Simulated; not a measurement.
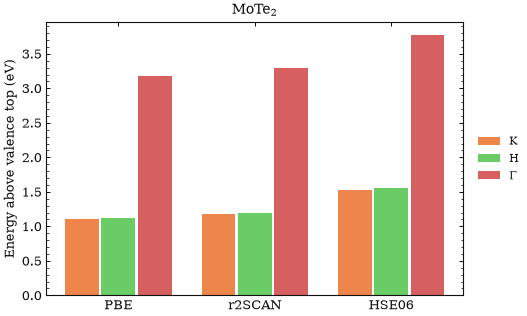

Lowest conduction level at each named k point, counted from the valence-band top at H, by several methods on one cell of MoTe2, space group P-6m2, 3 atoms in the cell, relaxed with r2SCAN+rVV10, then under −0.58 % hydrostatic strain; a = 3.517 Å, c = 7.782 Å (hexagonal axes). All runs are without spin-orbit coupling and carry no moments. The smallest gap lies off these points.

> Does HSE06 shift these levels rigidly from PBE?

The shifts are +0.43 eV at K, +0.44 eV at H and +0.59 eV at Γ, and at points that aren't plotted +0.59 eV (A), +0.47 eV (M) and +0.48 eV (L): over the named points that both runs hold, a spread of 0.16 eV on a mean of 0.50 eV, so one shift describes them only roughly.

> How do the methods rank at K?

From low to high: PBE 1.10, r2SCAN 1.18, HSE06 1.53 eV.

| method | program | K (eV) | H (eV) | Γ (eV) |
| --- | --- | --- | --- | --- |
| PBE | unnamed code | 1.10 | 1.12 | 3.18 |
| r2SCAN | unnamed code | 1.18 | 1.20 | 3.29 |
| HSE06 | unnamed code | 1.53 | 1.56 | 3.77 |

Settings. PBE: built-in PAW set, 12×12×4 k mesh, 420 eV cutoff, Fermi-Dirac smearing of 0.02 eV. r2SCAN: built-in PAW set, 12×12×4 k mesh, 500 eV cutoff, fixed occupations. HSE06: built-in PAW set, 6×6×2 k mesh, 420 eV cutoff, fixed occupations.

Spin-orbit coupling is left out, which matters for Te and Mo. LDA, GGA and most meta-GGA functionals understate gaps. r2SCAN and HSE06: the PAW data sets were made with another functional. HSE06: the k mesh is thin for exact exchange. Over all k points computed the smallest gap is 0.98 eV in PBE, 1.07 eV in r2SCAN and 1.40 eV in HSE06, from the valence top at H to the conduction bottom at a point off the named ones.

Wall time of the runs with 3 atoms in the input: PBE single point, 3.9 s; r2SCAN single point, 8.3 s; HSE06 single point, 43 s. They ran on 4 threads of Arm Neoverse V1. Launch command: `dft run input.yaml --threads 4 --pin off --max-ram 4608MiB --backend cpu --events-out ev --progress --plain --runs-dir out`. Each time covers all that its run computed. The hosts were shared with other jobs. The program was a development build.
